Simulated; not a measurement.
## Run report: Ag, geometry relaxation (part 1 of 2)

The run: geometry relaxation of Ag (9 atoms in the cell). Method and program: DFT, PBEsol, plane waves, PAW, Ueff = 40 eV on Ag d, no spin polarisation.

The structure derives from a Materials Project entry. Some settings of this run were made unusual or wrong on purpose. Figures and captions count atoms from 1; the log counts them from 0 in places.

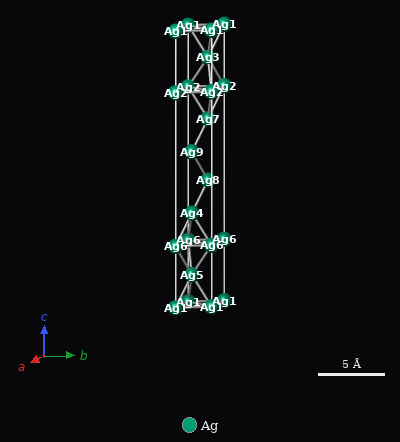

Figure 1. The structure as given in the input (ball-and-stick view of the cell of the calculation, seen slightly off an axis; atoms are numbered from 1 in the order of the input).

### Input file
```yaml
crystal:
  lattice:
    - [2.7826789442, 0.0, 0.0]
    - [-1.3913394721, 2.4098706563, 0.0]
    - [0.0, 0.0, 21.4380799664]
  atoms:
    - { symbol: Ag, position: [0.0, 0.0, 0.0] }
    - { symbol: Ag, position: [0.0, 0.0, 0.7777192756] }
    - { symbol: Ag, position: [0.3333333333, 0.6666666667, 0.888947391] }
    - { symbol: Ag, position: [0.6666666667, 0.3333333333, 0.3333333333] }
    - { symbol: Ag, position: [0.6666666667, 0.3333333333, 0.111052609] }
    - { symbol: Ag, position: [0.0, 0.0, 0.2222807244] }
    - { symbol: Ag, position: [0.3333333333, 0.6666666667, 0.6666666667] }
    - { symbol: Ag, position: [0.3333333333, 0.6666666667, 0.4443859423] }
    - { symbol: Ag, position: [0.6666666667, 0.3333333333, 0.5556140577] }
basis:
  ecutwfc: 420
kpoints:
  mp_grid: { grid: [12, 12, 2] }
hamiltonian:
  xc: pbesol
  hubbard: { sites: [{ species: Ag, l: d, u_eff: 40.0 }] }
scf:
  occupations: { method: gaussian, width: 0.1 }
  max_iter: 80
output:
  forces: true
  eigenvalues: true
  stress: true
relax:
  adjacent_minimum: "off"
  f_tol: 0.008
  max_steps: 40
  cell: { stress_tol: 0.015, fix: [a, b, gamma] }
```

Machine: 1 thread of Intel Xeon (Sapphire Rapids), 32 GiB of memory available, shared host.

Launch command:
```bash
dft run input.yaml --threads 1 --pin off --max-ram 2560MiB --backend cpu --events-out ev --progress --plain --runs-dir out
```

### Output
```
The last accepted step is kept in [file] (removed where the run ends without a failure and the disk answers)
Ag: projections on atomic orbitals take those of the free atom [Ar 3d10] 4s2 4p6 4d10 5s1, of charge +0.00 (hamiltonian.pseudopotentials.projection_atoms); the dataset's partial waves leave at most 1.2e-5 of an orbital's norm unspanned inside its sphere
Engine: dft, x86_64-unknown-linux-gnu
Pseudopotentials: kind: paw
Pseudopotential: Ag, paw, valence charge 19, recommended cutoff 420 eV (normal), Ag.paw
Functional definition: PBEsol
  exchange = pbesol_x
  correlation = pbesol_c
Crystal: 9 atoms, lattice volume = 143.762 Å³
Basis set: ecut = 420 eV, 2843 PW (Γ), exchange–correlation on 40×40×288 points (8 copies of the dense FFT grid, shifted against one another)
Bands: 103, of which v1, the nominal top of the filled ones, is band 86 counted from 1 (85 counted from 0)
Symmetry: 36 space group operations
Space group: R-3m (ITA 166), of the structure as read, at distance tolerance 5.2e-5 Å
k-points: 38 of 288
Non-local potential: Ag, projectors of the file, l = 0: 3, l = 1: 2, l = 2: 2, l = 3: 1
PAW form: soft (Blöchl's): semilocal exchange-correlation on the pseudo side does not see the compensation charge
PAW frozen core: Ag, regenerated for the run's functional, and the local potential with it (the file was generated under x = pbe(κ = 0.804, μ = 0.2195149727645171), c = pbe(β = 0.06672455060314922))
PAW one-centre angular grid: Ag, 590 points (default); XC on 64 Gauss nodes
Initial density: superposition of atomic densities (chi_scale 0.1, normalization cell)
Initial wavefunctions: pseudopotential atomic-orbital guess
Functional: x = pbesol(κ = 0.804, μ = 0.12345679012345678), c = pbesol(β = 0.046)
iter 1 solved again at ethr=1.33e-4 eV; its pass at ethr=3.10e-3 eV (dr2=2.28e-1 eV) is discarded
SCF iter   1: F=—  HF=-67690.557288 eV  |F-HF|=—  |Δ(HF+E_count)|=         —  Δρ=1.24e-2  dr2=2.28e-1  ethr=1.33e-4  ⟨swp⟩=2.6  Hψ=16573  notcnv=0
preconditioner: auto → Kerker (q_TF=auto, 2.808 Å⁻¹)  [metal: Δε(μ)=0.038 eV  Ē_g=28.860 eV  σ=0.100 eV  W_gap=0.21  n_scr=60 (ndim 8)  ℏωp=30.8 eV  f_vac=0.000  D(μ)=2.38/eV (n_scr^D=10)]
SCF iter   2: F=—  HF=-67690.502691 eV  |F-HF|=—  |Δ(HF+E_count)|=   5.46e-2  Δρ=7.98e-3  dr2=9.00e-2  ethr=1.33e-4  ⟨swp⟩=1.0  Hψ=3914  notcnv=0
SCF iter   3: F=—  HF=-67690.468224 eV  |F-HF|=—  |Δ(HF+E_count)|=   3.45e-2  Δρ=1.35e-3  dr2=1.55e-3  ethr=5.27e-5  ⟨swp⟩=2.0  Hψ=5363  notcnv=0
SCF iter   4: F=—  HF=-67690.468699 eV  |F-HF|=—  |Δ(HF+E_count)|=   4.75e-4  Δρ=2.83e-4  dr2=8.05e-5  ethr=9.08e-7  ⟨swp⟩=2.8  Hψ=7212  notcnv=0
SCF iter   5: F=—  HF=-67690.468723 eV  |F-HF|=—  |Δ(HF+E_count)|=   2.41e-5  Δρ=8.35e-5  dr2=8.35e-6  ethr=4.71e-8  ⟨swp⟩=2.7  Hψ=7274  notcnv=0
SCF iter   6: F=—  HF=-67690.468723 eV  |F-HF|=—  |Δ(HF+E_count)|=   3.47e-7  Δρ=2.04e-5  dr2=5.63e-7  ethr=4.88e-9  ⟨swp⟩=2.7  Hψ=7660  notcnv=0
SCF iter   7: F=-67690.468723 eV  HF=-67690.468723 eV  |F-HF|=1.00e-8  |Δ(HF+E_count)|=   4.87e-8  Δρ=4.25e-6  dr2=3.00e-8  ethr=5.85e-11  ⟨swp⟩=5.3  Hψ=12303  notcnv=0
SCF 1 converged in 7 iterations: F = -67690.468723 eV  dr2 = 3.00e-8
  greatest PAW one-centre occupation: 1.000 electrons in one spin orbital (limit 2), on the Ag atom at site 8 (counted from 0), in its partial waves of l = 0
relax step   1: F+E_penalty+E_count = -67690.46872297 eV  Δ(F+E_penalty+E_count) = +0.000e0 eV  max|allowed force component| = 1.096e-2 eV/Å  Δτ_max = 0.0000 Å  P = +19.830 GPa  Ω = 143.762 Å³  fix = [a, b, gamma]  reactions: a +22.395, b +22.395 GPa  (7 SCF iters, dr2 threshold 1.00e-7 eV, accepted)
Crystal: 9 atoms, lattice volume = 150.770 Å³
Basis set: ecut = 420 eV, 2979 PW (Γ), exchange–correlation on 40×40×288 points (8 copies of the dense FFT grid, shifted against one another)
Initial density: handed on by an earlier stage of this run
Initial wavefunctions: those handed on with the density
iter 1 solved again at ethr=5.23e-7 eV; its pass at ethr=3.10e-3 eV (dr2=8.94e-4 eV) is discarded
SCF iter   1: F=—  HF=-67690.910471 eV  |F-HF|=—  |Δ(HF+E_count)|=         —  Δρ=9.88e-4  dr2=7.02e-4  ethr=5.23e-7  ⟨swp⟩=2.2  Hψ=19754  notcnv=0
preconditioner: auto → Kerker (q_TF=auto, 2.786 Å⁻¹)  [metal: Δε(μ)=0.056 eV  Ē_g=28.582 eV  σ=0.100 eV  W_gap=0.30  n_scr=60 (ndim 8)  ℏωp=30.1 eV  f_vac=0.000  D(μ)=2.83/eV (n_scr^D=12)]
SCF iter   2: F=—  HF=-67690.910373 eV  |F-HF|=—  |Δ(HF+E_count)|=   9.72e-5  Δρ=5.91e-4  dr2=3.19e-4  ethr=4.11e-7  ⟨swp⟩=1.0  Hψ=3914  notcnv=0
SCF iter   3: F=—  HF=-67690.910313 eV  |F-HF|=—  |Δ(HF+E_count)|=   6.02e-5  Δρ=1.04e-4  dr2=1.47e-5  ethr=1.86e-7  ⟨swp⟩=1.9  Hψ=6771  notcnv=0
SCF iter   4: F=—  HF=-67690.910313 eV  |F-HF|=—  |Δ(HF+E_count)|=   4.22e-8  Δρ=2.73e-5  dr2=1.96e-6  ethr=8.57e-9  ⟨swp⟩=1.0  Hψ=3914  notcnv=0
SCF iter   5: F=-67690.910313 eV  HF=-67690.910313 eV  |F-HF|=3.34e-7  |Δ(HF+E_count)|=   5.11e-8  Δρ=7.63e-6  dr2=4.07e-7  ethr=5.26e-10  ⟨swp⟩=4.6  Hψ=12171  notcnv=0
SCF 2 converged in 5 iterations: F = -67690.910313 eV  dr2 = 4.07e-7
relax step   2: F+E_penalty+E_count = -67690.91031283 eV  Δ(F+E_penalty+E_count) = -4.416e-1 eV  max|allowed force component| = 8.850e-4 eV/Å  Δτ_max = 0.0007 Å  P = +13.792 GPa  Ω = 150.770 Å³  energy of the carried Pulay correction = -2.794e-3 eV  fix = [a, b, gamma]  reactions: a +17.623, b +17.623 GPa  (5 SCF iters, dr2 threshold 9.00e-7 eV, accepted)
Crystal: 9 atoms, lattice volume = 155.785 Å³
Basis set: ecut = 420 eV, 3077 PW (Γ), exchange–correlation on 40×40×288 points (8 copies of the dense FFT grid, shifted against one another)
iter 1 solved again at ethr=2.03e-7 eV; its pass at ethr=3.10e-3 eV (dr2=3.48e-4 eV) is discarded
SCF iter   1: F=—  HF=-67691.027850 eV  |F-HF|=—  |Δ(HF+E_count)|=         —  Δρ=6.15e-4  dr2=2.89e-4  ethr=2.03e-7  ⟨swp⟩=2.3  Hψ=19605  notcnv=0
preconditioner: auto → Kerker (q_TF=auto, 2.771 Å⁻¹)  [metal: Δε(μ)=0.020 eV  Ē_g=28.353 eV  σ=0.100 eV  W_gap=0.11  n_scr=62 (ndim 8)  ℏωp=29.6 eV  f_vac=0.000  D(μ)=2.40/eV (n_scr^D=12)]
SCF iter   2: F=—  HF=-67691.027801 eV  |F-HF|=—  |Δ(HF+E_count)|=   4.90e-5  Δρ=3.69e-4  dr2=1.35e-4  ethr=1.69e-7  ⟨swp⟩=1.0  Hψ=3914  notcnv=0
SCF iter   3: F=—  HF=-67691.027770 eV  |F-HF|=—  |Δ(HF+E_count)|=   3.14e-5  Δρ=6.81e-5  dr2=5.81e-6  ethr=7.87e-8  ⟨swp⟩=2.0  Hψ=5915  notcnv=0
SCF iter   4: F=-67691.027770 eV  HF=-67691.027770 eV  |F-HF|=5.22e-8  |Δ(HF+E_count)|=   1.64e-7  Δρ=1.91e-5  dr2=5.70e-7  ethr=5.26e-10  ⟨swp⟩=5.4  Hψ=13636  notcnv=0
SCF 3 converged in 4 iterations: F = -67691.027770 eV  dr2 = 5.70e-7
relax step   3: F+E_penalty+E_count = -67691.02776998 eV  Δ(F+E_penalty+E_count) = -1.175e-1 eV  max|allowed force component| = 2.688e-3 eV/Å  Δτ_max = 0.0002 Å  P = +10.611 GPa  Ω = 155.785 Å³  energy of the carried Pulay correction = -4.664e-3 eV  fix = [a, b, gamma]  reactions: a +15.115, b +15.115 GPa  (4 SCF iters, dr2 threshold 9.00e-7 eV, accepted)
Crystal: 9 atoms, lattice volume = 158.110 Å³
Basis set: ecut = 420 eV, 3127 PW (Γ), exchange–correlation on 40×40×288 points (8 copies of the dense FFT grid, shifted against one another)
iter 1 solved again at ethr=6.16e-8 eV; its pass at ethr=3.10e-3 eV (dr2=1.05e-4 eV) is discarded
SCF iter   1: F=—  HF=-67691.035063 eV  |F-HF|=—  |Δ(HF+E_count)|=         —  Δρ=3.16e-4  dr2=1.16e-4  ethr=6.16e-8  ⟨swp⟩=2.3  Hψ=18651  notcnv=0
preconditioner: auto → Kerker (q_TF=auto, 2.764 Å⁻¹)  [metal: Δε(μ)=0.033 eV  Ē_g=28.253 eV  σ=0.100 eV  W_gap=0.18  n_scr=62 (ndim 8)  ℏωp=29.4 eV  f_vac=0.000  D(μ)=2.13/eV (n_scr^D=10)]
SCF iter   2: F=—  HF=-67691.035043 eV  |F-HF|=—  |Δ(HF+E_count)|=   2.04e-5  Δρ=2.01e-4  dr2=6.08e-5  ethr=6.16e-8  ⟨swp⟩=1.0  Hψ=3914  notcnv=0
SCF iter   3: F=—  HF=-67691.035025 eV  |F-HF|=—  |Δ(HF+E_count)|=   1.78e-5  Δρ=3.92e-5  dr2=2.86e-6  ethr=3.55e-8  ⟨swp⟩=1.7  Hψ=4505  notcnv=0
SCF iter   4: F=-67691.035025 eV  HF=-67691.035025 eV  |F-HF|=3.14e-8  |Δ(HF+E_count)|=   3.53e-7  Δρ=1.21e-5  dr2=1.84e-7  ethr=5.26e-10  ⟨swp⟩=5.1  Hψ=13504  notcnv=0
SCF 4 converged in 4 iterations: F = -67691.035025 eV  dr2 = 1.84e-7
relax step   4: F+E_penalty+E_count = -67691.03502451 eV  Δ(F+E_penalty+E_count) = -7.255e-3 eV  max|allowed force component| = 2.234e-4 eV/Å  Δτ_max = 0.0006 Å  P = +9.366 GPa  Ω = 158.110 Å³  energy of the carried Pulay correction = -5.497e-3 eV  fix = [a, b, gamma]  reactions: a +14.280, b +14.280 GPa  (4 SCF iters, dr2 threshold 9.00e-7 eV, accepted)
Crystal: 9 atoms, lattice volume = 157.592 Å³
iter 1 solved again at ethr=3.18e-8 eV; its pass at ethr=3.10e-3 eV (dr2=5.44e-5 eV) is discarded
SCF iter   1: F=—  HF=-67691.035987 eV  |F-HF|=—  |Δ(HF+E_count)|=         —  Δρ=7.46e-5  dr2=5.06e-6  ethr=3.18e-8  ⟨swp⟩=3.0  Hψ=15137  notcnv=0
preconditioner: auto → Kerker (q_TF=auto, 2.766 Å⁻¹)  [metal: Δε(μ)=0.023 eV  Ē_g=28.275 eV  σ=0.100 eV  W_gap=0.13  n_scr=62 (ndim 8)  ℏωp=29.4 eV  f_vac=0.000  D(μ)=2.18/eV (n_scr^D=10)]
SCF iter   2: F=—  HF=-67691.035986 eV  |F-HF|=—  |Δ(HF+E_count)|=   1.07e-6  Δρ=4.56e-5  dr2=2.50e-6  ethr=2.96e-9  ⟨swp⟩=1.0  Hψ=3914  notcnv=0
SCF iter   3: F=-67691.035985 eV  HF=-67691.035985 eV  |F-HF|=3.25e-8  |Δ(HF+E_count)|=   7.81e-7  Δρ=8.59e-6  dr2=1.39e-7  ethr=3.09e-10  ⟨swp⟩=3.9  Hψ=13132  notcnv=0
SCF 5 converged in 3 iterations: F = -67691.035985 eV  dr2 = 1.39e-7
relax step   5: F+E_penalty+E_count = -67691.03598484 eV  Δ(F+E_penalty+E_count) = -9.603e-4 eV  max|allowed force component| = 4.244e-5 eV/Å  Δτ_max = 0.0001 Å  P = +9.624 GPa  Ω = 157.592 Å³  energy of the carried Pulay correction = -5.313e-3 eV  fix = [a, b, gamma]  reactions: a +14.445, b +14.445 GPa  (3 SCF iters, dr2 threshold 5.28e-7 eV, accepted)
Crystal: 9 atoms, lattice volume = 157.571 Å³
iter 1 solved again at ethr=1.03e-10 eV; its pass at ethr=3.10e-3 eV (dr2=1.77e-7 eV) is discarded
SCF iter   1: F=—  HF=-67691.035993 eV  |F-HF|=—  |Δ(HF+E_count)|=         —  Δρ=1.05e-5  dr2=2.12e-7  ethr=1.03e-10  ⟨swp⟩=2.3  Hψ=14275  notcnv=0
preconditioner: auto → Kerker (q_TF=auto, 2.766 Å⁻¹)  [metal: Δε(μ)=0.023 eV  Ē_g=28.276 eV  σ=0.100 eV  W_gap=0.13  n_scr=62 (ndim 8)  ℏωp=29.4 eV  f_vac=0.000  D(μ)=2.19/eV (n_scr^D=10)]
SCF iter   2: F=—  HF=-67691.035993 eV  |F-HF|=—  |Δ(HF+E_count)|=   1.75e-8  Δρ=7.54e-6  dr2=1.15e-7  ethr=1.03e-10  ⟨swp⟩=1.0  Hψ=3914  notcnv=0
SCF iter   3: F=—  HF=-67691.035993 eV  |F-HF|=—  |Δ(HF+E_count)|=   2.46e-8  Δρ=7.52e-7  dr2=9.76e-10  ethr=6.72e-11  ⟨swp⟩=2.8  Hψ=5835  notcnv=0
SCF iter   4: F=-67691.035993 eV  HF=-67691.035993 eV  |F-HF|=2.91e-11  |Δ(HF+E_count)|=  1.46e-10  Δρ=2.51e-7  dr2=8.29e-11  ethr=1.00e-12  ⟨swp⟩=3.3  Hψ=10654  notcnv=0
SCF 6 converged in 4 iterations: F = -67691.035993 eV  dr2 = 8.29e-11
relax step   6: F+E_penalty+E_count = -67691.03599281 eV  Δ(F+E_penalty+E_count) = -7.969e-6 eV  max|allowed force component| = 9.348e-6 eV/Å  Δτ_max = 0.0000 Å  P = +9.638 GPa  Ω = 157.571 Å³  energy of the carried Pulay correction = -5.306e-3 eV  fix = [a, b, gamma]  reactions: a +14.455, b +14.455 GPa  (4 SCF iters, dr2 threshold 7.71e-10 eV, accepted)
Basis set: ecut = 420 eV, 3127 PW (Γ), exchange–correlation on 40×40×320 points (8 copies of the dense FFT grid, shifted against one another)
Initial wavefunctions: pseudopotential atomic-orbital guess (no wavefunctions were taken with the density)
iter 1 solved again at ethr=5.80e-9 eV; its pass at ethr=3.10e-3 eV (dr2=9.92e-6 eV) is discarded
SCF iter   1: F=—  HF=-67691.040584 eV  |F-HF|=—  |Δ(HF+E_count)|=         —  Δρ=3.94e-4  dr2=9.06e-6  ethr=5.80e-9  ⟨swp⟩=3.8  Hψ=22563  notcnv=0
preconditioner: auto → Kerker (q_TF=auto, 2.766 Å⁻¹)  [metal: Δε(μ)=0.023 eV  Ē_g=28.275 eV  σ=0.100 eV  W_gap=0.13  n_scr=62 (ndim 8)  ℏωp=29.4 eV  f_vac=0.000  D(μ)=2.19/eV (n_scr^D=10)]
SCF iter   2: F=—  HF=-67691.040802 eV  |F-HF|=—  |Δ(HF+E_count)|=   2.18e-4  Δρ=2.02e-4  dr2=2.42e-6  ethr=5.30e-9  ⟨swp⟩=1.1  Hψ=3936  notcnv=0
SCF iter   3: F=—  HF=-67691.040878 eV  |F-HF|=—  |Δ(HF+E_count)|=   7.69e-5  Δρ=4.44e-6  dr2=7.03e-9  ethr=1.41e-9  ⟨swp⟩=2.6  Hψ=6541  notcnv=0
SCF iter   4: F=—  HF=-67691.040878 eV  |F-HF|=—  |Δ(HF+E_count)|=   1.41e-8  Δρ=8.85e-7  dr2=3.12e-10  ethr=4.11e-12  ⟨swp⟩=2.0  Hψ=6371  notcnv=0
SCF iter   5: F=—  HF=-67691.040878 eV  |F-HF|=—  |Δ(HF+E_count)|=  9.31e-10  Δρ=1.02e-7  dr2=2.57e-11  ethr=1.00e-12  ⟨swp⟩=1.0  Hψ=3905  notcnv=0
SCF iter   6: F=-67691.040878 eV  HF=-67691.040878 eV  |F-HF|=0.00e0  |Δ(HF+E_count)|=  1.46e-11  Δρ=2.97e-8  dr2=5.32e-12  ethr=1.00e-12  ⟨swp⟩=5.2  Hψ=13598  notcnv=0
SCF 7 converged in 6 iterations: F = -67691.040878 eV  dr2 = 5.32e-12
relax step   7: F+E_penalty+E_count = -67691.04087842 eV  Δ(F+E_penalty+E_count) = -4.886e-3 eV  max|allowed force component| = 1.403e-4 eV/Å  Δτ_max = 0.0000 Å  P = +9.669 GPa  Ω = 157.571 Å³  fix = [a, b, gamma]  reactions: a +14.444, b +14.444 GPa  stress off target by 1.18e-1 GPa on what of the cell is left free  SCF on the basis re-selected at this cell (its energy is not comparable with the rows above)  (6 SCF iters)
basis re-selected at this cell: Δ(F+E_penalty+E_count) = -4.886e-3 eV, ΔP = +0.031 GPa vs the last step (what re-selecting the basis moved, of the pressure what is left beyond the Pulay correction that the steps carried, after the strain that the cell walked since its last selection, with what the two solves' SCF thresholds leave and, on support functions, any second-order correction that the steps lacked; it is no measure of the basis error at this ecutwfc). The dense FFT grid was sized anew with the basis: this SCF ran on 20×20×160 points, the steps before it on 20×20×144, so part of this shift can come from that change (see relax.cell in the input reference). This SCF's stress stands 1.18e-1 GPa from its target on what of the cell is left free (relax.cell.stress_tol is 1.50e-2 GPa) and its largest allowed force component is 1.40e-4 eV/Å (relax.f_tol is 8.00e-3 eV/Å): not within both, so this SCF does not close the relaxation
Crystal: 9 atoms, lattice volume = 157.704 Å³
iter 1 solved again at ethr=2.03e-9 eV; its pass at ethr=3.10e-3 eV (dr2=3.47e-6 eV) is discarded
SCF iter   1: F=—  HF=-67691.040888 eV  |F-HF|=—  |Δ(HF+E_count)|=         —  Δρ=1.64e-5  dr2=3.60e-7  ethr=2.03e-9  ⟨swp⟩=3.0  Hψ=15076  notcnv=0
preconditioner: auto → Kerker (q_TF=auto, 2.765 Å⁻¹)  [metal: Δε(μ)=0.020 eV  Ē_g=28.270 eV  σ=0.100 eV  W_gap=0.11  n_scr=62 (ndim 8)  ℏωp=29.4 eV  f_vac=0.000  D(μ)=2.17/eV (n_scr^D=10)]
SCF iter   2: F=—  HF=-67691.040888 eV  |F-HF|=—  |Δ(HF+E_count)|=   5.85e-8  Δρ=1.07e-5  dr2=1.85e-7  ethr=2.10e-10  ⟨swp⟩=1.3  Hψ=3936  notcnv=0
SCF iter   3: F=-67691.040888 eV  HF=-67691.040888 eV  |F-HF|=1.63e-9  |Δ(HF+E_count)|=   5.19e-8  Δρ=1.87e-6  dr2=6.45e-9  ethr=2.05e-11  ⟨swp⟩=3.1  Hψ=14249  notcnv=0
SCF 8 converged in 3 iterations: F = -67691.040888 eV  dr2 = 6.45e-9
relax step   8: F+E_penalty+E_count = -67691.04088805 eV  Δ(F+E_penalty+E_count) = -9.631e-6 eV  max|allowed force component| = 1.501e-5 eV/Å  Δτ_max = 0.0000 Å  P = +9.604 GPa  Ω = 157.704 Å³  energy of the carried Pulay correction = -4.364e-5 eV  fix = [a, b, gamma]  reactions: a +14.401, b +14.401 GPa  (3 SCF iters, dr2 threshold 3.51e-8 eV, accepted)
iter 1 solved again at ethr=9.81e-10 eV; its pass at ethr=3.10e-3 eV (dr2=1.68e-6 eV) is discarded
SCF iter   1: F=—  HF=-67691.040940 eV  |F-HF|=—  |Δ(HF+E_count)|=         —  Δρ=5.15e-6  dr2=8.84e-9  ethr=9.81e-10  ⟨swp⟩=4.3  Hψ=24069  notcnv=0
SCF iter   2: F=—  HF=-67691.040939 eV  |F-HF|=—  |Δ(HF+E_count)|=   5.11e-7  Δρ=2.77e-6  dr2=4.23e-9  ethr=5.17e-12  ⟨swp⟩=1.6  Hψ=4271  notcnv=0
SCF iter   3: F=—  HF=-67691.040939 eV  |F-HF|=—  |Δ(HF+E_count)|=   5.62e-9  Δρ=4.68e-7  dr2=4.91e-10  ethr=2.48e-12  ⟨swp⟩=1.7  Hψ=4090  notcnv=0
SCF iter   4: F=—  HF=-67691.040939 eV  |F-HF|=—  |Δ(HF+E_count)|=  1.16e-10  Δρ=1.43e-7  dr2=1.70e-11  ethr=1.00e-12  ⟨swp⟩=1.0  Hψ=3897  notcnv=0
SCF iter   5: F=-67691.040939 eV  HF=-67691.040939 eV  |F-HF|=1.46e-11  |Δ(HF+E_count)|=  2.91e-11  Δρ=1.46e-8  dr2=9.22e-13  ethr=1.00e-12  ⟨swp⟩=6.1  Hψ=15483  notcnv=0
SCF 9 converged in 5 iterations: F = -67691.040939 eV  dr2 = 9.22e-13
relax step   9: F+E_penalty+E_count = -67691.04093941 eV  Δ(F+E_penalty+E_count) = -5.136e-5 eV  max|allowed force component| = 1.458e-5 eV/Å  Δτ_max = 0.0000 Å  P = +9.603 GPa  Ω = 157.704 Å³  fix = [a, b, gamma]  reactions: a +14.399, b +14.399 GPa  stress off target by 9.82e-3 GPa on what of the cell is left free  SCF on the basis re-selected at this cell (its energy is not comparable with the rows above)  (5 SCF iters)
```

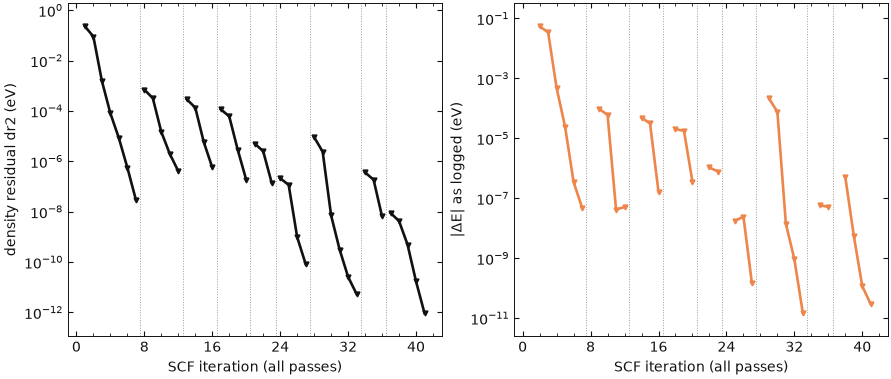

Figure 2. Convergence of the self-consistent field: density residual dr2 and size of the energy change against the SCF iteration. The dotted lines part the SCF passes of the relaxation: geometry steps, rejected trials and re-solves on a re-selected basis. The 9 passes take 3 to 7 iterations each, 41 in all.

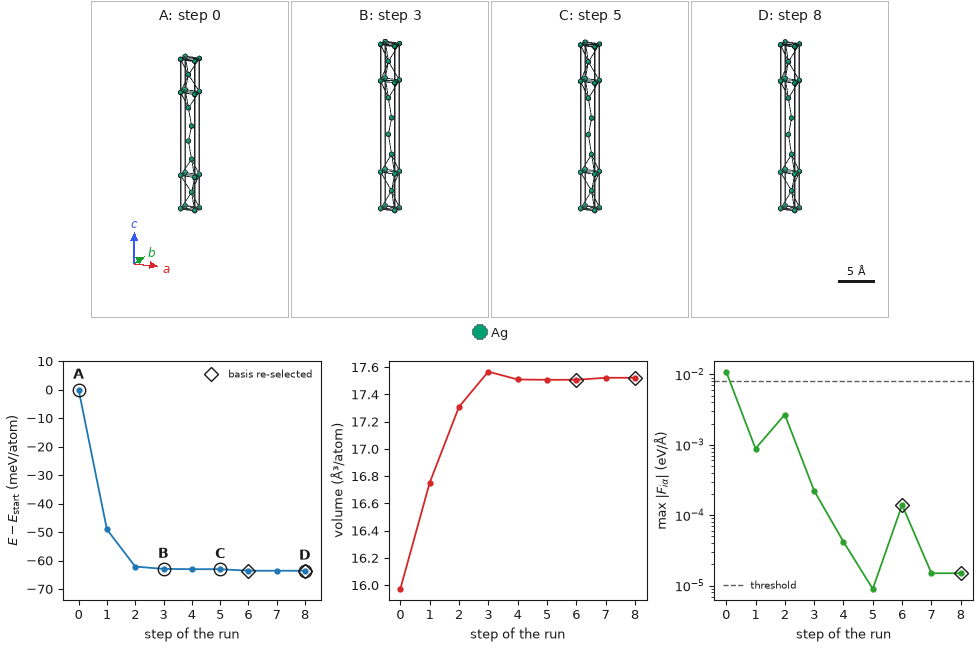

Figure 3. Frames of the relaxation (ball-and-stick view of the cell of the calculation, seen slightly off an axis) above the curves, on which the letters mark them (the first geometry is step 0 here and step 1 in the log).

Timing: the run behind this (9 atoms in its input) took 4.3 min of wall time on one thread of Intel Xeon Platinum 8488C (Sapphire Rapids). The machine was shared, and the program was a development build.
